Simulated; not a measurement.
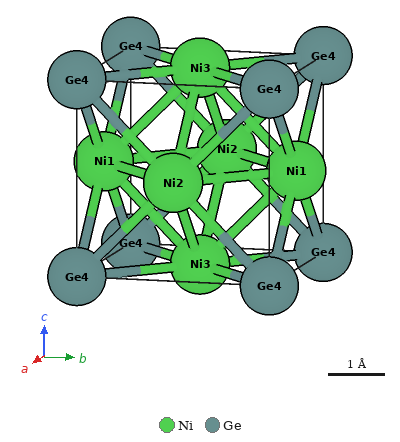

**Figure 1.** The structure (ball-and-stick view of the cell of the calculation, seen slightly off an axis; atoms are numbered from 1 in the order of the input). Near neighbours in the crystal (not all of them lie inside the picture): Ni has 4 Ge at 2.53 Å and 8 Ni at 2.53 Å; Ge has 12 Ni at 2.53 Å.

**What a change does: single-point calculation on Ni3Ge**

System: Ni3Ge (4 atoms in the cell).
Method of run A: DFT PBE, scalar-relativistic, plane waves, PAW, spin-polarised.

The structure derives from a Materials Project entry. Text and figures count atoms from 1; the logs count them from 0 in places.

### Input file, run A
```yaml
crystal:
  lattice:
    - [3.5777663143, 0.0, 0.0]
    - [0.0, 3.5777663143, 0.0]
    - [0.0, 0.0, 3.5777663143]
  atoms:
    - { symbol: Ni, position: [0.5, 0.0, 0.5], spin: 0.4 }
    - { symbol: Ni, position: [0.0, 0.5, 0.5], spin: 0.4 }
    - { symbol: Ni, position: [0.5, 0.5, 0.0], spin: 0.4 }
    - { symbol: Ge, position: [0.0, 0.0, 0.0] }
basis:
  ecutwfc: 520.0
kpoints:
  mp_grid: { grid: [12, 12, 12] }
hamiltonian:
  xc: pbe
scf:
  occupations: { method: gaussian, width: 0.15 }
  lower_state_search: "off"
output:
  forces: true
  stress: true
  eigenvalues: true
  populations: true
magnetization:
  spin_polarized: true
  initial_magnetization: 1.2
  spin_locking: { lock_magnetization: hard }
```

Launched with:
```bash
dft run input.yaml --threads 4 --pin off --max-ram 8192MiB --backend cpu --events-out ev --progress --plain --runs-dir out
```

Hardware: 4 threads of Intel Xeon (Sapphire Rapids), 64 GiB of memory available, shared host.

### Output, shortened to warnings, some set-up lines, iterations and results (run A)
```
Warning: output.stress: scf.convergence.dr2_threshold = 1e-7 eV (the SCF's general default) is looser than the 4e-10 eV advised for a printed stress (1e-10 eV for each atom of the cell: 4). What an SCF threshold leaves in a stress goes as its square root, and in the free energy as the threshold itself, and one threshold admits the most on a small cell: of the crystals measured, under no hybrid …
Basis set: ecut = 520 eV, 1237 PW (Γ), exchange–correlation on 54×54×54 points (8 copies of the dense FFT grid, shifted against one another)
Symmetry: 48 space group operations
k-points: 84 of 1728
Initial density: superposition of atomic densities (chi_scale 0.1, normalization cell)
[...]
SCF iter   1: F=—  HF=-21815.899781 eV  |F-HF|=—  |Δ(HF+E_count)|=         —  Δρ=5.67e-2 (↑5.67e-2 ↓5.31e-2)  dr2=4.85e0  dr2_m=1.63e-2  M=1.200 μB ∫|m|=1.200 μB  β_m=0.30  …
SCF iter   2: F=—  HF=-21815.404528 eV  |F-HF|=—  |Δ(HF+E_count)|=   4.95e-1  Δρ=1.98e-2 (↑1.68e-2 ↓1.98e-2)  dr2=7.10e-1  dr2_m=2.98e-2  M=1.200 μB ∫|m|=1.211 μB  β_m=0.34  …
SCF iter   3: F=—  HF=-21815.263477 eV  |F-HF|=—  |Δ(HF+E_count)|=   1.41e-1  Δρ=1.68e-2 (↑1.68e-2 ↓1.40e-2)  dr2=5.48e-1  dr2_m=1.56e-2  M=1.200 μB ∫|m|=1.224 μB  β_m=0.46  …
SCF iter   4: F=—  HF=-21815.116120 eV  |F-HF|=—  |Δ(HF+E_count)|=   1.47e-1  Δρ=6.88e-3 (↑3.56e-3 ↓6.88e-3)  dr2=3.06e-2  dr2_m=1.82e-3  M=1.200 μB ∫|m|=1.285 μB  β_m=0.70  …
SCF iter   5: F=—  HF=-21815.120505 eV  |F-HF|=—  |Δ(HF+E_count)|=   4.38e-3  Δρ=4.54e-3 (↑2.37e-3 ↓4.54e-3)  dr2=1.25e-2  dr2_m=6.08e-4  M=1.200 μB ∫|m|=1.300 μB  β_m=0.75  …
SCF iter   6: F=—  HF=-21815.116678 eV  |F-HF|=—  |Δ(HF+E_count)|=   3.83e-3  Δρ=8.91e-4 (↑8.91e-4 ↓5.77e-4)  dr2=4.24e-4  dr2_m=9.06e-5  M=1.200 μB ∫|m|=1.308 μB  β_m=0.83  …
SCF iter   7: F=—  HF=-21815.117161 eV  |F-HF|=—  |Δ(HF+E_count)|=   4.83e-4  Δρ=3.80e-4 (↑3.80e-4 ↓2.33e-4)  dr2=8.90e-5  dr2_m=3.02e-6  M=1.200 μB ∫|m|=1.312 μB  β_m=0.92  …
SCF iter   8: F=—  HF=-21815.117166 eV  |F-HF|=—  |Δ(HF+E_count)|=   4.90e-6  Δρ=8.61e-5 (↑8.61e-5 ↓5.11e-5)  dr2=7.80e-6  dr2_m=4.44e-7  M=1.200 μB ∫|m|=1.313 μB  β_m=0.95  …
SCF iter   9: F=—  HF=-21815.117164 eV  |F-HF|=—  |Δ(HF+E_count)|=   2.05e-6  Δρ=2.83e-5 (↑2.83e-5 ↓2.28e-5)  dr2=9.98e-7  dr2_m=5.25e-9  M=1.200 μB ∫|m|=1.313 μB  β_m=0.97  …
SCF iter  10: F=-21815.117163 eV  HF=-21815.117163 eV  |F-HF|=1.98e-8  |Δ(HF+E_count)|=   2.07e-7  Δρ=5.81e-6 (↑2.97e-6 ↓5.81e-6)  dr2=2.91e-8  dr2_m=1.35e-9  M=1.200 μB …
SCF 1 converged in 10 iterations: F = -21815.117163 eV  dr2 = 2.91e-8
SCF converged after 10 iterations
Stability checked in part: among states of this total moment the steps that led to this state did not find it unstable. No probe was made; neither looks for a lower state of another moment (fixed_total_moment; see scf.lower_state_search)
Magnetization: 1.2000 μB (34.6000 up, 33.4000 down)
Absolute magnetization: 1.3145 μB (∫|ρ↑−ρ↓|, with the PAW one-centre terms)
Spin contamination: 0.0132 ħ² per cell (⟨S²⟩ above its minimum at these occupations)
Per-site moments (μB) at R_I (Å): [(0.4126054782563836, 1.0435684142162114), (0.41260547825638383, 1.0435684142162114), (0.4126054782563832, 1.0435684142162114), (0.00931477404796262, 1.0435684142162114)]
Free energy (F): -21815.117163 eV
Harris-Foulkes:  -21815.117163 eV  (|F-HF|=1.98e-8)
Internal energy: -21815.079271 eV  (E = F + TS)
E sigma→0 (E₀):  -21815.098217 eV
Entropy (-TS):   -0.037892 eV (-9.473 meV/atom)
Fermi energy:    17.978547 (↑ 18.227219, ↓ 17.729875) eV
--- Per-component energies (eV) ---
  E_band       = -890.158279
  E_kinetic    = 963.807315
  E_local      = -12398.924862  (includes V_loc(G=0)·N_el)
  E_nonlocal   = 2334.566486
  E_hartree    = 5255.229887
  E_xc         = -331.440372
  E_vxc        = -394.833122  (∫ρ·V_xc dr)
  E_paw        = -6918.056394  (= ΣΔE_a)
  E_vpaw       = -1905.217761  (= ΣTr[D̂ρ^β])
  E_aug_tail   = 0.000695  (compensation charges beyond the density's cutoff)
  E_ewald      = -10720.262027
  E_smearing   = -0.037892  (= −TS)
  E_closure    = -0.000000  (closes the sum)
  Σ components = -21815.117163   (vs F -21815.117163, Δ=0.00e0)
--- Forces (eV/Å), atoms counted from 1 ---
  atom   1  Ni     0.00000000    -0.00000000     0.00000000
  atom   2  Ni     0.00000000    -0.00000000     0.00000000
  atom   3  Ni     0.00000000    -0.00000000    -0.00000000
  atom   4  Ge    -0.00000000     0.00000000    -0.00000000
  max |Σ_I F_I| component: 6.94e-29 eV/Å
--- Stress (GPa, compression-positive) ---
        1.558177       0.000000       0.000000
        0.000000       1.558177       0.000000
        0.000000       0.000000       1.558177
  P = ⅓ Tr σ = 1.5582 GPa (15.582 kbar)
--- Löwdin populations: 4 sites ---
  site symbol       q [e]    m [muB]
     0     Ni     17.5998     0.3964
     1     Ni     17.5998     0.3964
     2     Ni     17.5998     0.3964
     3     Ge     14.5906     0.0492
  spilling = 0.008969 (of n_electrons = 68.000000)
```

The input of run B differs as follows (lines with − go, lines with + come):
```diff
-    - [3.5777663143, 0.0, 0.0]
-    - [0.0, 3.5777663143, 0.0]
-    - [0.0, 0.0, 3.5777663143]
+    - [3.6306033042, 0.0, 0.0]
+    - [0.0, 3.6306033042, 0.0]
+    - [0.0, 0.0, 3.6306033042]
-    - { symbol: Ni, position: [0.5, 0.0, 0.5], spin: 0.4 }
-    - { symbol: Ni, position: [0.0, 0.5, 0.5], spin: 0.4 }
-    - { symbol: Ni, position: [0.5, 0.5, 0.0], spin: 0.4 }
+    - { symbol: Ni, position: [0.5, 0.0, 0.5], spin: 0.9 }
+    - { symbol: Ni, position: [0.0, 0.5, 0.5], spin: 0.9 }
+    - { symbol: Ni, position: [0.5, 0.5, 0.0], spin: 0.9 }
-  initial_magnetization: 1.2
+  initial_magnetization: 2.7
```

How does run B compare with run A?

The total moment is fixed by the input in run A and run B, so the state need not be the lowest. With the same functional and potentials, run B lies 162.9 meV per atom higher. The net moment of the cell goes from 1.20 to 2.70 μB. The pressure goes from 1.56 to −1.68 GPa. The volume per atom goes from 11.45 to 11.96 Å³. The SCF takes 11 iterations against 10. The plane waves at Γ go from 1237 to 1309.

### Output, shortened to warnings, some set-up lines, iterations and results (run B)
```
Warning: output.stress: scf.convergence.dr2_threshold = 1e-7 eV (the SCF's general default) is looser than the 4e-10 eV advised for a printed stress (1e-10 eV for each atom of the cell: 4). What an SCF threshold leaves in a stress goes as its square root, and in the free energy as the threshold itself, and one threshold admits the most on a small cell: of the crystals measured, under no hybrid …
Basis set: ecut = 520 eV, 1309 PW (Γ), exchange–correlation on 60×60×60 points (8 copies of the dense FFT grid, shifted against one another)
Symmetry: 48 space group operations
k-points: 84 of 1728
Initial density: superposition of atomic densities (chi_scale 0.1, normalization cell)
[...]
SCF iter   1: F=—  HF=-21814.974704 eV  |F-HF|=—  |Δ(HF+E_count)|=         —  Δρ=5.04e-2 (↑4.32e-2 ↓5.04e-2)  dr2=3.46e0  dr2_m=3.50e-2  M=2.700 μB ∫|m|=2.701 μB  β_m=0.30  …
SCF iter   2: F=—  HF=-21814.635583 eV  |F-HF|=—  |Δ(HF+E_count)|=   3.39e-1  Δρ=1.96e-2 (↑1.38e-2 ↓1.96e-2)  dr2=5.60e-1  dr2_m=3.14e-2  M=2.700 μB ∫|m|=2.701 μB  β_m=0.36  …
SCF iter   3: F=—  HF=-21814.546905 eV  |F-HF|=—  |Δ(HF+E_count)|=   8.87e-2  Δρ=1.40e-2 (↑1.33e-2 ↓1.40e-2)  dr2=3.92e-1  dr2_m=1.41e-2  M=2.700 μB ∫|m|=2.702 μB  β_m=0.47  …
SCF iter   4: F=—  HF=-21814.462938 eV  |F-HF|=—  |Δ(HF+E_count)|=   8.40e-2  Δρ=7.91e-3 (↑2.45e-3 ↓7.91e-3)  dr2=2.58e-2  dr2_m=4.70e-3  M=2.700 μB ∫|m|=2.724 μB  β_m=0.73  …
SCF iter   5: F=—  HF=-21814.468173 eV  |F-HF|=—  |Δ(HF+E_count)|=   5.24e-3  Δρ=4.19e-3 (↑1.25e-3 ↓4.19e-3)  dr2=7.87e-3  dr2_m=1.12e-3  M=2.700 μB ∫|m|=2.734 μB  β_m=0.75  …
SCF iter   6: F=—  HF=-21814.465346 eV  |F-HF|=—  |Δ(HF+E_count)|=   2.83e-3  Δρ=7.84e-4 (↑7.84e-4 ↓6.18e-4)  dr2=5.84e-4  dr2_m=1.14e-5  M=2.700 μB ∫|m|=2.737 μB  β_m=0.80  …
SCF iter   7: F=—  HF=-21814.465701 eV  |F-HF|=—  |Δ(HF+E_count)|=   3.55e-4  Δρ=3.77e-4 (↑3.77e-4 ↓3.57e-4)  dr2=1.44e-4  dr2_m=1.43e-6  M=2.700 μB ∫|m|=2.738 μB  β_m=0.90  …
SCF iter   8: F=—  HF=-21814.465700 eV  |F-HF|=—  |Δ(HF+E_count)|=   9.41e-7  Δρ=4.53e-5 (↑3.47e-5 ↓4.53e-5)  dr2=3.33e-6  dr2_m=1.66e-7  M=2.700 μB ∫|m|=2.738 μB  β_m=0.95  …
SCF iter   9: F=—  HF=-21814.465705 eV  |F-HF|=—  |Δ(HF+E_count)|=   5.27e-6  Δρ=1.38e-5 (↑1.32e-5 ↓1.38e-5)  dr2=3.41e-7  dr2_m=1.51e-8  M=2.700 μB ∫|m|=2.738 μB  β_m=0.97  …
SCF iter  10: F=-21814.465705 eV  HF=-21814.465705 eV  |F-HF|=3.20e-8  |Δ(HF+E_count)|=   8.33e-8  Δρ=7.75e-6 (↑3.39e-6 ↓7.75e-6)  dr2=4.34e-8  dr2_m=2.30e-9  M=2.700 μB …
SCF iter  11: F=-21814.465705 eV  HF=-21814.465705 eV  |F-HF|=3.97e-10  |Δ(HF+E_count)|=   5.52e-9  Δρ=4.45e-7 (↑4.45e-7 ↓4.09e-7)  dr2=1.88e-10  dr2_m=4.21e-11  M=2.700 μB …
SCF 1 converged in 11 iterations: F = -21814.465705 eV  dr2 = 1.88e-10
SCF converged after 11 iterations
Stability checked in part: among states of this total moment the steps that led to this state did not find it unstable. No probe was made; neither looks for a lower state of another moment (fixed_total_moment; see scf.lower_state_search)
an eigenvalue changed by more than its tolerance at an iteration that met the thresholds in force, so the SCF went on 1 time: the last check found none over its tolerance
Magnetization: 2.7000 μB (35.3500 up, 32.6500 down)
Absolute magnetization: 2.7359 μB (∫|ρ↑−ρ↓|, with the PAW one-centre terms)
Spin contamination: 0.0176 ħ² per cell (⟨S²⟩ above its minimum at these occupations)
Per-site moments (μB) at R_I (Å): [(0.8483394863608971, 1.0589799891817187), (0.8483394863608977, 1.0589799891817187), (0.8483394863608978, 1.0589799891817187), (0.10608754267401922, 1.0589799891817187)]
Free energy (F): -21814.465705 eV
Harris-Foulkes:  -21814.465705 eV  (|F-HF|=3.97e-10)
Internal energy: -21814.421219 eV  (E = F + TS)
E sigma→0 (E₀):  -21814.443462 eV
Entropy (-TS):   -0.044486 eV (-11.122 meV/atom)
Fermi energy:    17.154611 (↑ 17.835331, ↓ 16.473891) eV
--- Per-component energies (eV) ---
  E_band       = -954.364278
  E_kinetic    = 958.325670
  E_local      = -12639.629898  (includes V_loc(G=0)·N_el)
  E_nonlocal   = 2333.236877
  E_hartree    = 5343.742270
  E_xc         = -329.824073
  E_vxc        = -392.625272  (∫ρ·V_xc dr)
  E_paw        = -6916.025092  (= ΣΔE_a)
  E_vpaw       = -1901.157197  (= ΣTr[D̂ρ^β])
  E_aug_tail   = 0.000659  (compensation charges beyond the density's cutoff)
  E_ewald      = -10564.247633
  E_smearing   = -0.044486  (= −TS)
  E_closure    = 0.000000  (closes the sum)
  Σ components = -21814.465705   (vs F -21814.465705, Δ=0.00e0)
--- Forces (eV/Å), atoms counted from 1 ---
  atom   1  Ni     0.00000000    -0.00000000     0.00000000
  atom   2  Ni     0.00000000     0.00000000     0.00000000
  atom   3  Ni     0.00000000    -0.00000000     0.00000000
  atom   4  Ge    -0.00000000     0.00000000    -0.00000000
  max |Σ_I F_I| component: 1.92e-28 eV/Å
--- Stress (GPa, compression-positive) ---
       -1.676657      -0.000000       0.000000
        0.000000      -1.676657       0.000000
        0.000000       0.000000      -1.676657
  P = ⅓ Tr σ = -1.6767 GPa (-16.767 kbar)
--- Löwdin populations: 4 sites ---
  site symbol       q [e]    m [muB]
     0     Ni     17.5478     0.8012
     1     Ni     17.5478     0.8012
     2     Ni     17.5478     0.8012
     3     Ge     14.7470     0.3149
  spilling = 0.008966 (of n_electrons = 68.000000)
```

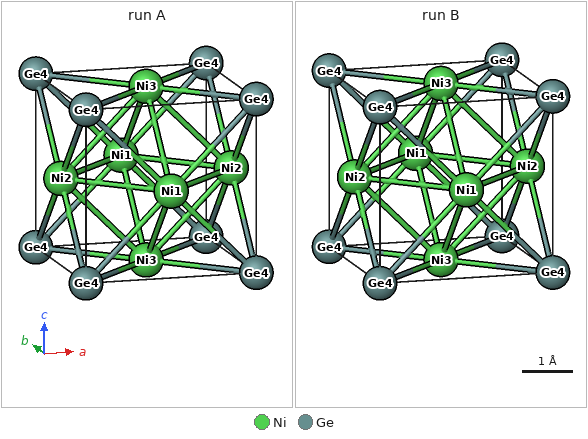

**Figure 2.** The two input geometries at one scale (ball-and-stick view of the cell of the calculation, seen slightly off an axis). No atom moves by more than 0.005 Å relative to the cell. The drawn cell changes as follows: a = b = c 3.578 → 3.631 Å (+1.5 %); the volume changes by +4.5 %. Among the contacts that change: Ni1–Ge4 2.530 → 2.567 Å, Ni1–Ni2 2.530 → 2.567 Å.

### The two runs side by side

| quantity | run A | run B |
| --- | --- | --- |
| outcome | converged | converged |
| free energy per atom (eV) | −5453.7793 | −5453.6164 |
| energy per atom, smearing taken to zero (eV) | −5453.7746 | −5453.6109 |
| gap on the mesh (eV) | 0.00 | 0.00 |
| net moment of the cell (μB) | 1.20 | 2.70 |
| absolute moment of the cell (μB) | 1.31 | 2.74 |
| pressure (GPa) | 1.56 | −1.68 |
| volume per atom (Å³) | 11.45 | 11.96 |
| largest force (eV/Å) | 0.000 | 0.000 |
| SCF iterations | 10 | 11 |
| irreducible k-points | 84 | 84 |
| plane waves at Γ | 1237 | 1309 |
| wall time (shared host) | 7.2 s | 7.8 s |

For both runs: Warnings: the SCF threshold is looser than advised for the printed stress.
